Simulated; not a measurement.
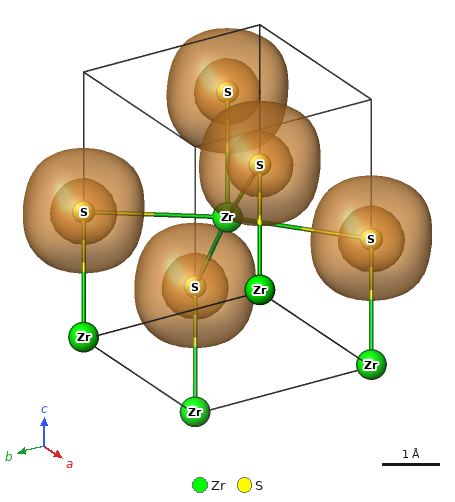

The picture shows: ZrS. Isosurface of the ELF at 0.7 (orange), seen at an oblique angle. Only the valence region is drawn (cores and ρ < 0.01 e/Å³ removed). Sticks mark near contacts.

Space group I4mm; not relaxed (largest force 1.0 eV/Å); PAW files of the earlier set (soft_1).

These are results of DFT PBE, scalar-relativistic, plane waves, PAW, not measurements.

In a PAW calculation such maps are meaningful between the atoms, not at the nuclei.

Describe the localisation domains.

The ELF exceeds this value in two regions wrapped around S (the valence shell of each), counted in one cell of 4 atoms. Regions shared between cells count once. Profiles from the grid: Zr–S (2.45 Å): the ELF peaks at about 0.85 in the valence shell of S, 0.8 Å from its nucleus, and is about 0.30 at the midpoint. Zr–S (2.62 Å): the ELF peaks at about 0.85 in the valence shell of S, 0.8 Å from its nucleus, and is about 0.25 at the midpoint; no localised pair shows between them.

Does the calculation give a band gap?

It has no gap at the Fermi level at this level of theory.

Time and hardware: the PBE single point behind this (2 atoms in its input) took 38 s on one thread of Arm Neoverse N1, with a peak memory of 0.41 GiB. Launch command: `dft run input.yaml --threads 1 --pin off --max-ram 2048MiB --backend cpu --events-out ev --progress --plain --runs-dir out`. The host was shared with other jobs. The program was a development build.
